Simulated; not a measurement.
# LiBr: a jump into a vacancy on the Li sites, part 2 of 4

Aim: for LiBr, estimate the barrier for vacancy migration on the Li sites.

DFT PBEsol, scalar-relativistic, plane waves, PAW. Earlier steps stand in the parts before.

## 4. The atom set half-way, relaxed in that symmetry

The input, input.yaml:

```yaml
crystal:
  lattice:
    - [-2.0664122741, 3.5791310481, -6.6215844801]
    - [-2.0664122741, 3.5791310481, 6.6215844801]
    - [8.2656490963, 0.0, 0.0]
  atoms:
    - { symbol: Li, position: [0.2277588073, 0.105574526, 0.3333333333] }
    - { symbol: Li, position: [0.7277588073, 0.605574526, 0.8333333333] }
    - { symbol: Li, position: [0.2277588073, 0.105574526, 0.8333333333] }
    - { symbol: Li, position: [-0.0639078594, 0.5639078594, 0.25] }
    - { symbol: Li, position: [0.644425474, 0.0222411927, 0.1666666667] }
    - { symbol: Li, position: [0.144425474, 0.5222411927, 0.6666666667] }
    - { symbol: Li, position: [0.644425474, 0.0222411927, 0.6666666667] }
    - { symbol: Br, position: [0.918075526, 0.4152578073, 0.3333333333] }
    - { symbol: Br, position: [0.418075526, 0.9152578073, 0.3333333333] }
    - { symbol: Br, position: [0.918075526, 0.4152578073, 0.8333333333] }
    - { symbol: Br, position: [0.418075526, 0.9152578073, 0.8333333333] }
    - { symbol: Br, position: [0.8347421927, 0.831924474, 0.1666666667] }
    - { symbol: Br, position: [0.3347421927, 0.331924474, 0.1666666667] }
    - { symbol: Br, position: [0.8347421927, 0.831924474, 0.6666666667] }
    - { symbol: Br, position: [0.3347421927, 0.331924474, 0.6666666667] }
total_charge: -1
basis:
  ecutwfc: 420
kpoints:
  mp_grid: { grid: [4, 4, 4] }
hamiltonian:
  xc: pbesol
scf:
  occupations: { method: gaussian, width: 0.05 }
output:
  forces: true
  stress: true
  eigenvalues: true
  write_density: true
  write_potential: true
  elf: true
  volumetric_format: npy
relax:
  adjacent_minimum: "off"
  f_tol: 0.02
  max_steps: 60
  escape_saddle: false
```

Started as:

```console
$ dft run input.yaml --threads 4 --pin off --max-ram 9216MiB --backend cpu --events-out ev --progress --plain --runs-dir out
```

The log of the run:

```text
Warning: output.stress: scf.convergence.dr2_threshold = 1e-7 eV (the SCF's general default) is looser than the 1.5e-9 eV advised for a printed stress (1e-10 eV for each atom of the cell: 15). What an SCF threshold leaves in a stress goes as its square root, and in the free energy as the threshold itself, and one threshold admits the most on a small cell: of the crystals measured, under no hybrid functional and no lock of the moments, on runs that ended without the residual-converged pass, on stresses that held no estimate of that error, the worst erred by over 100 MPa in a component at 1e-7 eV an atom and by under 5 at 1e-10. Every solve of this run answers to scf.convergence.dr2_threshold, and the tensor of one is reported: a single SCF on the reported geometry and on this run's grids (its basis.xc_grid and basis.ecutrho_ratio typed), with scf.convergence.dr2_threshold at 1.5e-9 eV or tighter, prints it and tightens no other solve. Else set scf.convergence.dr2_threshold to 1.5e-9 eV or tighter. The threshold is an SCF's pass mark: one that does not reach it within its budget of iterations ends unconverged, or closes short of it on a stop that the run arms, and scf.convergence.dr2_threshold's page says what that costs each kind of run
Warning: RAYON_NUM_THREADS=4 ignored (pool sized by the plan → 4); use --threads N
Engine: dft, aarch64-unknown-linux-gnu
Pseudopotentials: kind: paw
Pseudopotential: Li, paw, valence charge 3, recommended cutoff 420 eV (normal), Li.paw
Pseudopotential: Br, paw, valence charge 7, recommended cutoff 420 eV (normal), Br.paw
Functional definition: PBEsol
  exchange = pbesol_x
  correlation = pbesol_c
Crystal: 15 atoms, lattice volume = 391.784 Å³
Basis set: ecut = 420 eV, 7661 PW (Γ), exchange–correlation on 108×108×120 points (8 copies of the dense FFT grid, shifted against one another)
Bands: 54, of which v1, the nominal top of the filled ones, is band 39 counted from 1 (38 counted from 0)
Symmetry: 1 space group operations
Space group: P1 (ITA 1), of the structure as read, at distance tolerance 7.3e-5 Å
k-points: 36 of 64 (time reversal used)
Non-local potential: Li, projectors of the file, l = 0: 3, l = 1: 2, l = 2: 1
Non-local potential: Br, projectors of the file, l = 0: 2, l = 1: 2, l = 2: 2
PAW form: soft (Blöchl's): semilocal exchange-correlation on the pseudo side does not see the compensation charge
PAW frozen core: Br, regenerated for the run's functional, and the local potential with it (the file was generated under x = pbe(κ = 0.804, μ = 0.2195149727645171), c = pbe(β = 0.06672455060314922))
PAW one-centre angular grid: Li, 110 points (default); XC on 64 Gauss nodes
PAW one-centre angular grid: Br, 110 points (default); XC on 64 Gauss nodes
Initial density: superposition of atomic densities (neutral atoms scaled as one to the charged cell's electrons: chi_scale 0, normalization atom), corrected by the library's trained network
Initial wavefunctions: pseudopotential atomic-orbital guess
Functional: x = pbesol(κ = 0.804, μ = 0.12345679012345678), c = pbesol(β = 0.046)
SCF iter   1: F=—  HF=-23326.793370 eV  |F-HF|=—  |Δ(HF+E_count)|=         —  Δρ=8.51e-3  dr2=4.33e-1  ethr=1.77e-3  ⟨swp⟩=10.2  Hψ=11065  notcnv=0  defer=59
preconditioner: auto → Resta (q_TF=auto, 2.085 Å⁻¹)  ε∞=2.8  [insulator: Δε(μ)=4.261 eV  Ē_g=11.290 eV  σ=0.050 eV  W_gap=1.00  n_scr=66 (ndim 8)  ℏωp=15.0 eV  f_vac=0.037  D(μ)=0.00/eV (n_scr^D=0)  ε∞_Penn≈2.8]
SCF iter   2: F=—  HF=-23326.655689 eV  |F-HF|=—  |Δ(HF+E_count)|=   1.38e-1  Δρ=4.04e-3  dr2=1.07e-1  ethr=5.55e-4  ⟨swp⟩=3.0  Hψ=3931  notcnv=0  defer=281
SCF iter   3: F=—  HF=-23326.612678 eV  |F-HF|=—  |Δ(HF+E_count)|=   4.30e-2  Δρ=7.43e-4  dr2=6.11e-3  ethr=1.38e-4  ⟨swp⟩=2.1  Hψ=2758  notcnv=0  defer=281
SCF iter   4: F=—  HF=-23326.611891 eV  |F-HF|=—  |Δ(HF+E_count)|=   7.88e-4  Δρ=2.68e-4  dr2=5.75e-4  ethr=7.84e-6  ⟨swp⟩=2.0  Hψ=3246  notcnv=0  defer=280
SCF iter   5: F=—  HF=-23326.612004 eV  |F-HF|=—  |Δ(HF+E_count)|=   1.14e-4  Δρ=8.40e-5  dr2=3.41e-5  ethr=7.37e-7  ⟨swp⟩=2.0  Hψ=2674  notcnv=0  defer=280
SCF iter   6: F=-23326.612054 eV  HF=-23326.612053 eV  |F-HF|=1.70e-6  |Δ(HF+E_count)|=   4.85e-5  Δρ=1.55e-5  dr2=1.49e-6  ethr=1.28e-8  ⟨swp⟩=24.1  Hψ=22646  notcnv=0
SCF 1 converged in 6 iterations: F = -23326.612054 eV  dr2 = 1.49e-6
relax step   1: F+E_penalty+E_count = -23326.61205444 eV  Δ(F+E_penalty+E_count) = +0.000e0 eV  max|allowed force component| = 1.638e1 eV/Å  Δτ_max = 0.0000 Å  (6 SCF iters, dr2 threshold 1.00e-5 eV, accepted)
Initial density: handed on by an earlier stage of this run
Initial wavefunctions: those handed on with the density
iter 1 solved again at ethr=1.75e-4 eV; its pass at ethr=3.10e-3 eV (dr2=1.37e-1 eV) is discarded
SCF iter   1: F=—  HF=-23329.876146 eV  |F-HF|=—  |Δ(HF+E_count)|=         —  Δρ=6.39e-3  dr2=1.39e-1  ethr=1.75e-4  ⟨swp⟩=2.0  Hψ=7830  notcnv=0  defer=284
preconditioner: auto → Resta (q_TF=auto, 2.085 Å⁻¹)  ε∞=2.8  [insulator: Δε(μ)=3.987 eV  Ē_g=11.328 eV  σ=0.050 eV  W_gap=1.00  n_scr=66 (ndim 8)  ℏωp=15.0 eV  f_vac=0.025  D(μ)=0.00/eV (n_scr^D=0)  ε∞_Penn≈2.8]
SCF iter   2: F=—  HF=-23329.852459 eV  |F-HF|=—  |Δ(HF+E_count)|=   2.37e-2  Δρ=2.97e-3  dr2=2.56e-2  ethr=1.75e-4  ⟨swp⟩=2.0  Hψ=3052  notcnv=0  defer=284
SCF iter   3: F=—  HF=-23329.851352 eV  |F-HF|=—  |Δ(HF+E_count)|=   1.11e-3  Δρ=4.89e-4  dr2=8.99e-4  ethr=3.29e-5  ⟨swp⟩=2.0  Hψ=3199  notcnv=0  defer=284
SCF iter   4: F=—  HF=-23329.851530 eV  |F-HF|=—  |Δ(HF+E_count)|=   1.79e-4  Δρ=7.44e-5  dr2=3.09e-5  ethr=1.15e-6  ⟨swp⟩=2.0  Hψ=2798  notcnv=0  defer=284
SCF iter   5: F=-23329.851557 eV  HF=-23329.851555 eV  |F-HF|=2.12e-6  |Δ(HF+E_count)|=   2.45e-5  Δρ=2.14e-5  dr2=2.73e-6  ethr=3.97e-8  ⟨swp⟩=23.4  Hψ=22168  notcnv=0
SCF 2 converged in 5 iterations: F = -23329.851557 eV  dr2 = 2.73e-6
relax step   2: F+E_penalty+E_count = -23329.85155712 eV  Δ(F+E_penalty+E_count) = -3.240e0 eV  max|allowed force component| = 8.560e0 eV/Å  Δτ_max = 0.1942 Å  (5 SCF iters, dr2 threshold 1.00e-4 eV, accepted)
SCF iter   1: F=—  HF=-23331.856206 eV  |F-HF|=—  |Δ(HF+E_count)|=         —  Δρ=5.08e-3  dr2=1.18e-1  ethr=1.11e-3  ⟨swp⟩=4.4  Hψ=5265  notcnv=0  defer=281
preconditioner: auto → Resta (q_TF=auto, 2.085 Å⁻¹)  ε∞=2.7  [insulator: Δε(μ)=4.076 eV  Ē_g=11.362 eV  σ=0.050 eV  W_gap=1.00  n_scr=66 (ndim 8)  ℏωp=15.0 eV  f_vac=0.026  D(μ)=0.00/eV (n_scr^D=0)  ε∞_Penn≈2.7]
SCF iter   2: F=—  HF=-23331.829275 eV  |F-HF|=—  |Δ(HF+E_count)|=   2.69e-2  Δρ=2.27e-3  dr2=1.92e-2  ethr=1.51e-4  ⟨swp⟩=2.0  Hψ=3463  notcnv=0  defer=281
SCF iter   3: F=—  HF=-23331.826578 eV  |F-HF|=—  |Δ(HF+E_count)|=   2.70e-3  Δρ=3.81e-4  dr2=5.42e-4  ethr=2.46e-5  ⟨swp⟩=2.1  Hψ=2898  notcnv=0  defer=281
SCF iter   4: F=-23331.826673 eV  HF=-23331.826666 eV  |F-HF|=7.04e-6  |Δ(HF+E_count)|=   8.73e-5  Δρ=6.97e-5  dr2=2.84e-5  ethr=1.28e-7  ⟨swp⟩=22.4  Hψ=21782  notcnv=0
SCF 3 converged in 4 iterations: F = -23331.826673 eV  dr2 = 2.84e-5
relax step   3: F+E_penalty+E_count = -23331.82667281 eV  Δ(F+E_penalty+E_count) = -1.975e0 eV  max|allowed force component| = 3.121e0 eV/Å  Δτ_max = 0.1984 Å  (4 SCF iters, dr2 threshold 1.00e-4 eV, accepted)
[... from here on, the SCF cycles and remarks between the steps are left out ...]
relax step   4: F+E_penalty+E_count = -23332.44476713 eV  Δ(F+E_penalty+E_count) = -6.181e-1 eV  max|allowed force component| = 9.582e-1 eV/Å  Δτ_max = 0.1911 Å  (4 SCF iters, dr2 threshold 1.00e-4 eV, accepted)
relax step   5: F+E_penalty+E_count = -23332.59687211 eV  Δ(F+E_penalty+E_count) = -1.521e-1 eV  max|allowed force component| = 1.506e-1 eV/Å  Δτ_max = 0.1948 Å  (4 SCF iters, dr2 threshold 8.66e-5 eV, accepted)
relax step   6: F+E_penalty+E_count = -23332.63903458 eV  Δ(F+E_penalty+E_count) = -4.216e-2 eV  max|allowed force component| = 6.933e-2 eV/Å  Δτ_max = 0.2000 Å  (6 SCF iters, dr2 threshold 1.42e-6 eV, accepted)
relax step   7: F+E_penalty+E_count = -23332.65231434 eV  Δ(F+E_penalty+E_count) = -1.328e-2 eV  max|allowed force component| = 4.474e-2 eV/Å  Δτ_max = 0.2000 Å  (6 SCF iters, accepted)
relax step   8: F+E_penalty+E_count = -23332.67112012 eV  Δ(F+E_penalty+E_count) = -1.881e-2 eV  max|allowed force component| = 1.177e-1 eV/Å  Δτ_max = 0.2000 Å  (6 SCF iters, dr2 threshold 4.24e-7 eV, accepted)
relax step   9: F+E_penalty+E_count = -23332.70062547 eV  Δ(F+E_penalty+E_count) = -2.951e-2 eV  max|allowed force component| = 1.977e-1 eV/Å  Δτ_max = 0.1902 Å  (5 SCF iters, dr2 threshold 5.77e-6 eV, accepted)
relax step  10: F+E_penalty+E_count = -23332.74845838 eV  Δ(F+E_penalty+E_count) = -4.783e-2 eV  max|allowed force component| = 2.258e-1 eV/Å  Δτ_max = 0.1948 Å  (4 SCF iters, dr2 threshold 3.91e-5 eV, accepted)
relax step  11: F+E_penalty+E_count = -23332.79879684 eV  Δ(F+E_penalty+E_count) = -5.034e-2 eV  max|allowed force component| = 1.475e-1 eV/Å  Δτ_max = 0.1901 Å  (4 SCF iters, dr2 threshold 5.10e-5 eV, accepted)
relax step  12: F+E_penalty+E_count = -23332.85726888 eV  Δ(F+E_penalty+E_count) = -5.847e-2 eV  max|allowed force component| = 7.784e-2 eV/Å  Δτ_max = 0.2000 Å  (5 SCF iters, dr2 threshold 9.29e-6 eV, accepted)
relax step  13: F+E_penalty+E_count = -23332.87784021 eV  Δ(F+E_penalty+E_count) = -2.057e-2 eV  max|allowed force component| = 2.246e-2 eV/Å  Δτ_max = 0.1827 Å  (5 SCF iters, dr2 threshold 1.69e-6 eV, accepted)
relax step  14: F+E_penalty+E_count = -23332.87790428 eV  Δ(F+E_penalty+E_count) = -6.407e-5 eV  max|allowed force component| = 2.501e-2 eV/Å  Δτ_max = 0.0392 Å  (5 SCF iters, accepted)
SCF iter   1: F=—  HF=-23332.878852 eV  |F-HF|=—  |Δ(HF+E_count)|=         —  Δρ=3.58e-4  dr2=3.78e-4  ethr=4.63e-6  ⟨swp⟩=3.0  Hψ=4227  notcnv=0  defer=281
preconditioner: auto → Resta (q_TF=auto, 2.085 Å⁻¹)  ε∞=2.7  [insulator: Δε(μ)=4.517 eV  Ē_g=11.431 eV  σ=0.050 eV  W_gap=1.00  n_scr=66 (ndim 8)  ℏωp=15.0 eV  f_vac=0.026  D(μ)=0.00/eV (n_scr^D=0)  ε∞_Penn≈2.7]
SCF iter   2: F=—  HF=-23332.878860 eV  |F-HF|=—  |Δ(HF+E_count)|=   7.34e-6  Δρ=1.84e-4  dr2=8.37e-5  ethr=4.84e-7  ⟨swp⟩=2.2  Hψ=2896  notcnv=0  defer=281
SCF iter   3: F=—  HF=-23332.878895 eV  |F-HF|=—  |Δ(HF+E_count)|=   3.55e-5  Δρ=2.80e-5  dr2=2.87e-6  ethr=1.07e-7  ⟨swp⟩=2.5  Hψ=2708  notcnv=0  defer=281
SCF iter   4: F=—  HF=-23332.878896 eV  |F-HF|=—  |Δ(HF+E_count)|=   9.74e-7  Δρ=5.22e-6  dr2=1.39e-7  ethr=3.68e-9  ⟨swp⟩=2.8  Hψ=3076  notcnv=0  defer=281
SCF iter   5: F=-23332.878896 eV  HF=-23332.878896 eV  |F-HF|=6.27e-9  |Δ(HF+E_count)|=   1.14e-7  Δρ=1.31e-6  dr2=1.12e-8  ethr=1.28e-10  ⟨swp⟩=18.3  Hψ=14826  notcnv=0
SCF 15 converged in 5 iterations: F = -23332.878896 eV  dr2 = 1.12e-8
relax step  15: F+E_penalty+E_count = -23332.87889631 eV  Δ(F+E_penalty+E_count) = -9.920e-4 eV  max|allowed force component| = 2.417e-3 eV/Å  Δτ_max = 0.0124 Å  (5 SCF iters, accepted)
SCF converged after 5 iterations
Free energy (F): -23332.878896 eV
Harris-Foulkes:  -23332.878896 eV  (|F-HF|=6.27e-9)
Internal energy: -23332.878896 eV  (E = F + TS)
E sigma→0 (E₀):  -23332.878896 eV
Fermi energy:    2.629680 eV
--- Per-component energies (eV) ---
  E_band       = -847.070089
  E_kinetic    = 1233.376186
  E_local      = -2936.411995  (includes V_loc(G=0)·N_el)
  E_nonlocal   = 335.369616
  E_hartree    = 818.865446
  E_xc         = -2178.473490
  E_vxc        = -942.025965  (∫ρ·V_xc dr)
  E_paw        = -17759.823581  (= ΣΔE_a)
  E_vpaw       = -175.108924  (= ΣTr[D̂ρ^β])
  E_aug_tail   = 0.000112  (compensation charges beyond the density's cutoff)
  E_ewald      = -2846.519353
  E_core_change = 0.738163  (= ΣΔE_core)
  E_smearing   = -0.000000  (= −TS)
  E_closure    = 0.000000  (closes the sum)
  E_deformation_potential = -8.561371  (in the stress; not in F)
  Σ components = -23332.878896   (vs F -23332.878896, Δ=0.00e0)
--- Forces (eV/Å), atoms counted from 1 ---
  atom   1  Li    -0.00119548     0.00060636     0.00077393
  atom   2  Li    -0.00058738     0.00047601    -0.00015992
  atom   3  Li     0.00043439    -0.00009164     0.00027922
  atom   4  Li    -0.00005313    -0.00000372    -0.00116037
  atom   5  Li     0.00015009     0.00031861    -0.00159991
  atom   6  Li    -0.00007442    -0.00070758    -0.00012499
  atom   7  Li    -0.00042402    -0.00010594     0.00082059
  atom   8  Br     0.00038759    -0.00119865    -0.00165925
  atom   9  Br     0.00017068     0.00059810     0.00043324
  atom  10  Br     0.00056585    -0.00045883    -0.00022248
  atom  11  Br     0.00039576     0.00030699    -0.00046665
  atom  12  Br    -0.00070248     0.00149111     0.00143759
  atom  13  Br     0.00097213    -0.00140396     0.00241706
  atom  14  Br     0.00079741    -0.00000533    -0.00047657
  atom  15  Br    -0.00084009     0.00018227    -0.00029132
  max |Σ_I F_I| component: 3.79e-6 eV/Å
--- Stress (GPa, compression-positive) ---
       -0.949106       0.013682       0.014508
        0.013682      -0.966102       0.008092
        0.014508       0.008091      -0.989397
  P = ⅓ Tr σ = -0.9682 GPa (-9.682 kbar)
--- Band table (eV; the first three rows and the last of 36) ---
  k-point 0: bands = ["-43.2451", "-43.2149", "-43.0641", "-43.0637", "-43.0454", "-43.0440", "-43.0209", "-13.0159", "-12.8434", "-12.7974", "-12.7662", "-12.3727", "-12.3027", "-12.2236", "-12.2117", "-2.2479", "-2.1478", "-2.0493", "-2.0223", "-1.9759", "-1.7467", "-1.3678", "-1.0706", "-0.9781", "-0.8059", "-0.7666", "-0.7469", "-0.6913", "-0.5174", "-0.4835", "-0.4765", "-0.3900", "-0.2951", "-0.2851", "-0.2301", "-0.1665", "0.2961", "0.3571", "0.3717", "4.8877", "6.0760", "6.1958", "6.3925", "6.5348", "6.6376", "6.9151", "7.1079", "7.7702", "8.3136", "8.5090", "8.5616", "8.6438", "8.7751", "8.8146"]
  k-point 1: bands = ["-43.2451", "-43.2149", "-43.0641", "-43.0637", "-43.0454", "-43.0440", "-43.0209", "-12.9990", "-12.8434", "-12.8110", "-12.7673", "-12.3706", "-12.3054", "-12.2286", "-12.2117", "-2.1673", "-2.0623", "-1.9680", "-1.8766", "-1.8497", "-1.6528", "-1.4026", "-1.1001", "-1.0356", "-0.9643", "-0.9421", "-0.8292", "-0.7629", "-0.5541", "-0.5053", "-0.4911", "-0.3654", "-0.3597", "-0.3120", "-0.2274", "-0.2065", "0.0907", "0.3340", "0.3492", "5.3032", "6.3875", "6.5000", "6.5659", "6.7571", "6.8335", "7.1901", "7.4113", "7.7806", "8.4844", "8.5168", "8.6887", "8.6928", "8.7672", "8.8681"]
  k-point 2: bands = ["-43.2451", "-43.2149", "-43.0641", "-43.0637", "-43.0454", "-43.0440", "-43.0209", "-12.9783", "-12.8435", "-12.8299", "-12.7670", "-12.3688", "-12.3071", "-12.2343", "-12.2118", "-2.0476", "-1.9461", "-1.8764", "-1.7334", "-1.6938", "-1.3980", "-1.3636", "-1.3063", "-1.2322", "-1.1842", "-1.0005", "-0.9233", "-0.8292", "-0.6555", "-0.5954", "-0.5283", "-0.3988", "-0.3818", "-0.3068", "-0.2337", "-0.2072", "-0.0696", "0.3246", "0.3253", "6.0026", "6.2125", "6.7916", "6.9409", "7.2002", "7.2524", "7.4330", "7.7556", "8.0852", "8.3341", "8.3357", "8.4951", "8.5990", "8.6485", "8.9733"]
  k-point 35: bands = ["-43.2451", "-43.2149", "-43.0641", "-43.0637", "-43.0454", "-43.0440", "-43.0209", "-12.9301", "-12.8491", "-12.8468", "-12.7810", "-12.3461", "-12.3017", "-12.2884", "-12.2071", "-1.9030", "-1.7997", "-1.6155", "-1.5890", "-1.5243", "-1.4994", "-1.4252", "-1.3141", "-1.1874", "-1.1429", "-1.1297", "-0.7848", "-0.7612", "-0.6817", "-0.5902", "-0.5767", "-0.5645", "-0.4456", "-0.4006", "-0.3791", "-0.3519", "-0.2901", "0.0115", "0.2398", "6.3835", "6.4948", "6.6558", "6.7968", "6.9185", "7.1843", "7.7697", "7.8011", "8.3714", "8.4432", "8.4589", "8.5258", "8.5866", "8.8567", "9.0715"]
--- Relaxed structure (15 steps of the walk, 15 accepted, 0 SCFs on fresh bases) ---
  F+E_penalty+E_count = -23332.87889631 eV   max|allowed force component| = 2.417e-3 eV/Å
  atoms:
    - { symbol: Li, position: [0.19963555250466297, 0.11033303636022446, 0.32714832087888873] }
    - { symbol: Li, position: [0.7194008076888161, 0.6226207201472338, 0.8437449071082621] }
    - { symbol: Li, position: [0.20432145793058284, 0.1074496031678108, 0.8436654534031205] }
    - { symbol: Li, position: [0.13397388238709784, 0.5181265497298617, 0.1766635064083389] }
    - { symbol: Li, position: [0.6417878125293961, 0.026504067218587724, 0.1767180882877406] }
    - { symbol: Li, position: [0.12853185647232018, 0.5212753450723469, 0.6662102664934689] }
    - { symbol: Li, position: [0.6327800573611555, 0.021515145393558366, 0.670761348301666] }
    - { symbol: Br, position: [0.9108207067886636, 0.41263152867000324, 0.3396959885243774] }
    - { symbol: Br, position: [0.400291206995627, 0.9208450788543272, 0.33787313164312804] }
    - { symbol: Br, position: [0.905111836197593, 0.42019692440887746, 0.8393146166908609] }
    - { symbol: Br, position: [0.40262352372372473, 0.9177436077488299, 0.8392528373431647] }
    - { symbol: Br, position: [0.8177252808992931, 0.8301230569788572, 0.17096467203654786] }
    - { symbol: Br, position: [0.324203865896609, 0.3360637580649505, 0.17101911110348084] }
    - { symbol: Br, position: [0.819401657784128, 0.8369950528940419, 0.6731616564950128] }
    - { symbol: Br, position: [0.3233063541403315, 0.33366066599049005, 0.6738060952819418] }
```

Run time: 4.4 min. Hardware: 4 threads of Arm Neoverse V2, shared host; peak memory 1.3 GiB.

The steps of the relaxation:

| step | energy from step 1 (eV/cell) | largest force component (eV/Å) |
| --- | --- | --- |
| 1 | 0.0000 | 16.3789 |
| 2 | -3.2395 | 8.5598 |
| 3 | -5.2146 | 3.1206 |
| 4 | -5.8327 | 0.9582 |
| 5 | -5.9848 | 0.1506 |
| 6 | -6.0270 | 0.0693 |
| 7 | -6.0403 | 0.0447 |
| 8 | -6.0591 | 0.1177 |
| 9 | -6.0886 | 0.1977 |
| 10 | -6.1364 | 0.2258 |
| 11 | -6.1867 | 0.1475 |
| 12 | -6.2452 | 0.0778 |
| 13 | -6.2658 | 0.0225 |
| 14 | -6.2658 | 0.0250 |
| 15 | -6.2668 | 0.0024 |

Step 1 is the start.

Axes a, b and c in the maps are those of this run's conventional cell (a, b, c = 13.243, 8.266, 9.751 Å).

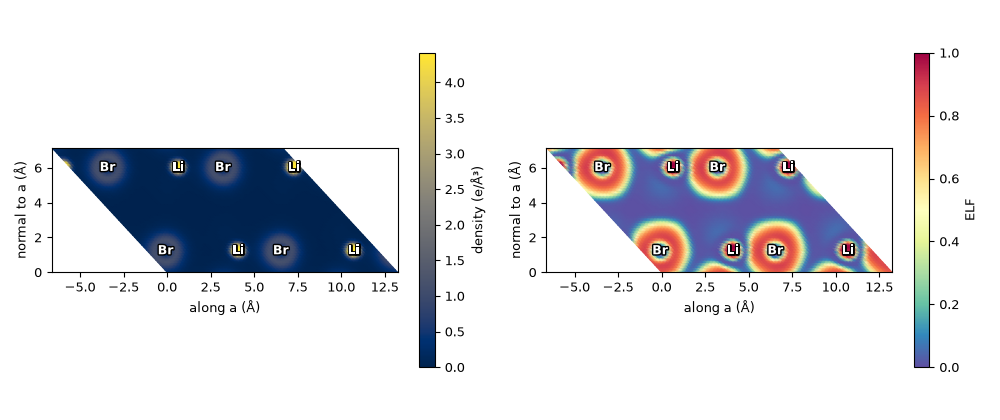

Density (left) and ELF (right) in a lattice plane of the grid's cell (edges 13.24 and 9.75 Å, at 0.234 of the third edge), which holds Li and Br. Only atoms in the plane are labelled; the density scale stops at 4.42 e/Å³. Both are smooth fields of the valence electrons: close to the nuclei they are not physical.

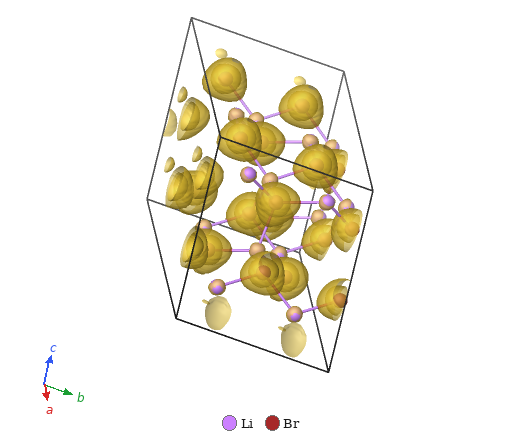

Surface of ELF = 0.85, drawn in one cell.

Maxima of ELF outside the ion cores: 0.91 in the shell around Br, 0.9 Å from Br.

(Part 2 of 4 ends here.)
